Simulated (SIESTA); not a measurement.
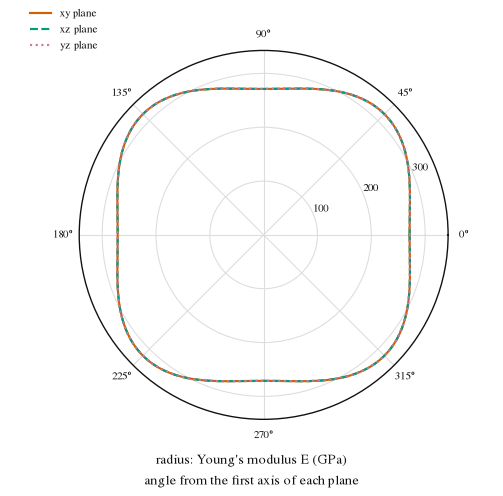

The picture above shows the Young's modulus as a function of direction in the xy, xz and yz planes.

How it was computed, with SIESTA 5.4.2: DFT in numerical atomic orbitals with pseudopotentials, no spin polarisation; elastic constants in Voigt order on the axes of the given cell. Level: PBEsol.

For which of these solids was it computed?
A. MgO, Fm-3m (No. 225), 9.5 Å³/atom
B. SnSe, Fm-3m (No. 225), 26.9 Å³/atom
C. Sb, R-3m (No. 166), 30.4 Å³/atom

Answer. A, MgO: E along x, y, z: 271, 271, 271 GPa. The others give: SnSe, E along x, y, z: 153, 153, 153 GPa; Sb, E along x, y, z: 58.8, 58.4, 44.4 GPa.

For MgO, limits of the calculation: mulliken charges of long orbitals.

For Sb, limits of the calculation: mulliken charges of long orbitals.

For SnSe, limits of the calculation: mulliken charges of long orbitals.

Cost: 3 timed runs behind this (PBEsol elastic-constant; inputs of 2 atoms) needed 6 to 12 min of wall time each, on one thread of various AMD EPYC, Arm Neoverse and Intel Xeon processors. The hosts were shared, so the times are rough.
